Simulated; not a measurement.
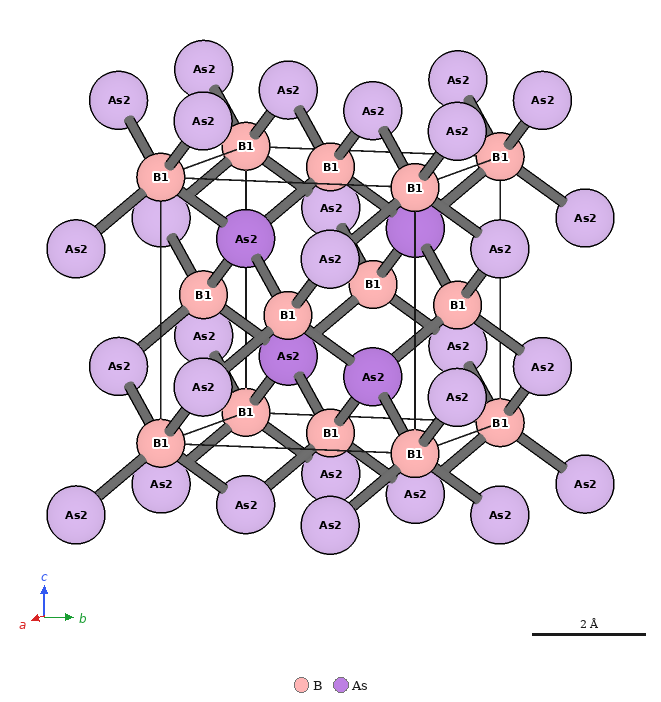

The input geometry of run 1 (ball-and-stick view of the cell 4 times as large as that of the calculation, set on its symmetry axes, seen slightly off an axis; neighbours outside the cell are drawn fainter; atoms are numbered from 1 in the order of the input). An atom can appear more than once, as a periodic image. Near neighbours in the periodic cell (some may lie outside the picture): B has 4 As at 2.07 Å; As has 4 B at 2.07 Å.

# BAs: a failed or faulty run and its cure

System: BAs (2 atoms in the cell).
Method of run 1: DFT, PBE, all-electron LAPW, scalar-relativistic.

The structure derives from an entry of the Crystallography Open Database. Text and figures count atoms from 1; the logs count them from 0 in places.

## Input, run 1
```yaml
crystal:
  lattice:
    - [0.0, 2.3885, 2.3885]
    - [2.3885, 0.0, 2.3885]
    - [2.3885, 2.3885, 0.0]
  atoms:
    - { symbol: B, position: [0.0, 0.0, 0.0] }
    - { symbol: As, position: [0.75, 0.75, 0.75] }
kpoints:
  mp_grid: { grid: [15, 15, 15] }
scf:
  occupations: { method: fermi_dirac, width: 0.03 }
hamiltonian:
  xc: pbe
  pseudopotentials:
    kind: all_electron
    lapw: { basis_error: 0.00025, muffin_tin_radii: { B: 1.158, As: 1.158 } }
output:
  forces: true
  stress: true
  eigenvalues: true
```

Launched with:
```bash
dft run input.yaml --threads 1 --pin off --max-ram 2048MiB --backend cpu --events-out ev --progress --plain --runs-dir out
```

Hardware: 1 thread of Arm Neoverse V1, 24 GiB of memory available, shared host.

## Output (run 1)
```
Error: `kind: all_electron` solves this crystal on LAPW (the input types lapw, or this build lists no dataset of some species for it), and no LAPW basis is found for it: the given muffin-tin radii of B and As, or the smallest supported ones, add up to 2.316 Å, and 2.069 Å are free between these atoms; give smaller radii, or leave one out; where each species has a listed dataset, leave lapw and dirac_shells out and run without spin–orbit coupling, or set another kind (and leave the keys of all_electron out)
```

What went wrong, and how is the input to be mended?

Answer. The program refused the input: “`kind: all_electron` solves this crystal on LAPW (the input types lapw, or this build lists no dataset of some species for it), and no LAPW basis is found for it: the given muffin-tin radii of B and As, or the smallest supported ones, add up to 2.316 Å, and 2.069 Å are free between these atoms; give smaller radii, or leave one out …”

A run of the same system that converges differs from this input as follows (lines with − go, lines with + come):
```diff
-    lapw: { basis_error: 0.00025, muffin_tin_radii: { B: 1.158, As: 1.158 } }
+    lapw: { basis_error: 0.00025, muffin_tin_radii: { B: 0.745, As: 0.745 } }
```

## Output, shortened to warnings, some set-up lines, iterations and results (run 2)
```
Basis set: ecut = 1161.9433020203235 eV, 2445 PW (Γ), exchange–correlation at level 2
Symmetry: 24 space group operations
k-points: 120 of 3375 (time reversal used)
Initial density: superposition of atomic densities (chi_scale 0.1, normalization cell, long waves kept (reshape's long-wave potential 0.00 eV rms))
[...]
SCF iter   1: F=—  HF=-62200.787541 eV  |F-HF|=—  |Δ(HF+E_count)|=         —  Δρ=7.53e-2  dr2=2.02e0  ethr=5.61e-3  ⟨swp⟩=2.0  Hψ=16780  notcnv=0
SCF iter   2: F=—  HF=-62200.207915 eV  |F-HF|=—  |Δ(HF+E_count)|=   5.80e-1  Δρ=2.51e-2  dr2=1.54e-1  ethr=4.27e-4  ⟨swp⟩=2.0  Hψ=13417  notcnv=0
SCF iter   3: F=—  HF=-62200.170917 eV  |F-HF|=—  |Δ(HF+E_count)|=         —  Δρ=1.13e-2  dr2=2.36e-2  ethr=4.27e-4  ⟨swp⟩=2.3  Hψ=7600  notcnv=0
SCF iter   4: F=—  HF=-62200.169473 eV  |F-HF|=—  |Δ(HF+E_count)|=   1.44e-3  Δρ=3.62e-3  dr2=2.84e-3  ethr=6.55e-5  ⟨swp⟩=2.0  Hψ=7560  notcnv=0
SCF iter   5: F=—  HF=-62200.168571 eV  |F-HF|=—  |Δ(HF+E_count)|=   9.02e-4  Δρ=7.61e-4  dr2=9.69e-5  ethr=7.88e-6  ⟨swp⟩=2.9  Hψ=7702  notcnv=0
SCF iter   6: F=—  HF=-62200.168611 eV  |F-HF|=—  |Δ(HF+E_count)|=   4.00e-5  Δρ=1.04e-4  dr2=1.66e-6  ethr=2.69e-7  ⟨swp⟩=3.0  Hψ=7601  notcnv=0
SCF iter   7: F=-62200.168613 eV  HF=-62200.168613 eV  |F-HF|=1.41e-8  |Δ(HF+E_count)|=   2.33e-6  Δρ=6.21e-6  dr2=1.05e-8  ethr=4.60e-9  ⟨swp⟩=3.0  Hψ=7565  notcnv=0
SCF 1 converged in 7 iterations: F = -62200.168613 eV  dr2 = 1.05e-8
SCF converged after 7 iterations
Free energy (F): -62200.168613 eV
Harris-Foulkes:  -62200.168613 eV  (|F-HF|=1.41e-8)
Internal energy: -62200.168613 eV  (E = F + TS)
E sigma→0 (E₀):  -62200.168613 eV
Fermi energy:    12.307553 eV
--- Per-component energies (eV) ---
  E_band       = -12229.764941
  E_kinetic    = 63570.656782
  E_xc         = -2393.729444
  E_electrostatic = -123377.095951  (all electrons and nuclei)
  E_smearing   = -0.000000  (= −TS)
  E_closure    = 0.000000  (closes the sum)
  E_atoms      = -62188.745975  (free atoms, spherical and without spin; not in F)
  Σ components = -62200.168613   (vs F -62200.168613, Δ=0.00e0)
  Basis errors (estimates in eV, not in F): energy 6.4e-5 per atom: plane waves 6.0e-5 (3.8e-5 summed), levels above the bands 3.0e-131, relativity 1.4e-7, radial functions 3.7e-6, core shells 8.1e-14; eigenvalues (radial functions only) 2.6e-6; not estimated: angular momenta, meshes, grids; target …
--- Forces (eV/Å), atoms counted from 1 ---
  atom   1  B     -0.00000000    -0.00000000     0.00000000
  atom   2  As    -0.00000000     0.00000000    -0.00000000
  max |Σ_I F_I| component: 9.37e-17 eV/Å
--- Stress (GPa, compression-positive) ---
        2.731292       0.000000      -0.000000
        0.000000       2.731292       0.000000
       -0.000000       0.000000       2.731292
  P = ⅓ Tr σ = 2.7313 GPa (27.313 kbar)
```

## The two runs side by side

| quantity | run 1 | run 2 |
| --- | --- | --- |
| outcome | refused | converged |
| free energy per atom (eV) | – | −31100.0843 |
| gap on the mesh (eV) | – | 1.19 |
| pressure (GPa) | – | 2.73 |
| volume per atom (Å³) | – | 13.63 |
| largest force (eV/Å) | – | 0.000 |
| SCF iterations | – | 7 |
| irreducible k-points | – | 120 |
| plane waves at Γ | – | 2445 |
